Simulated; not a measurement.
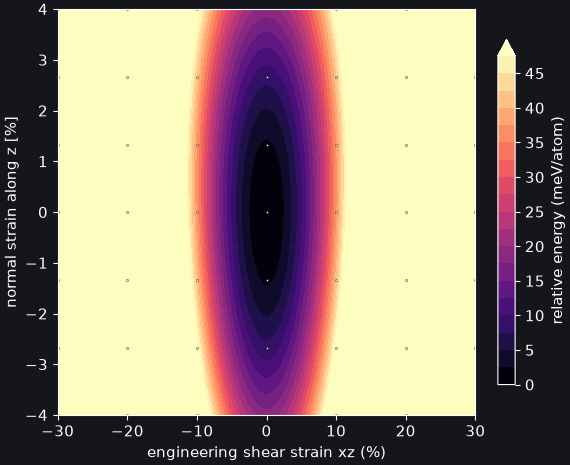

AlN (P6_3mc, No. 186; 4 atoms in the cell). 
- The energy is mapped over two homogeneous strains (x along [1 0 0], y along [1 2 0], z along [0 0 1] of the conventional cell).
- Coordinates scanned: (1) engineering shear strain xz; (2) normal strain along z.
- Relaxed at each point: the atoms inside the fixed cell.
- Grid: 7 × 7 points; 28 points were computed and 21 follow by symmetry.
- Points are written as (first, second).
- Energies: meV/atom, counted from the lowest grid point.
- Method: DFT LDA, scalar-relativistic, plane waves, PAW. Settings: cutoff 520 eV, k-mesh 9×9×6 in the order of the run's cell vectors, gaussian smearing 0.05 eV, no spin polarisation.

The picture shows filled contours, dots at the grid points, one colour for all values above the top of the scale. Between grid points the surface is interpolated.

Where is the minimum, and how stiff is the crystal against these two strains (in GPa)?

The interpolated minimum is at 0.0 % and 0.0 %. Divided by the cell volume of 40.8 Å³, the second derivatives of the energy there are about 116 GPa along the first strain and 370 GPa along the second, with a cross term of about 0 GPa (relaxed ions). Round the minimum the two coordinates are nearly uncoupled.

PAW datasets: the set soft_1.

Cost: the run behind this (4 atoms in its input) took 13 min (wall time) on one thread of Intel Xeon Platinum 8259CL (Skylake/Cascade Lake). Launch command: `dft run input.yaml --threads 1 --pin off --max-ram 2048MiB --backend cpu --events-out ev --progress --plain --runs-dir out`. The host was shared, so the time is rough. The program was a development build.
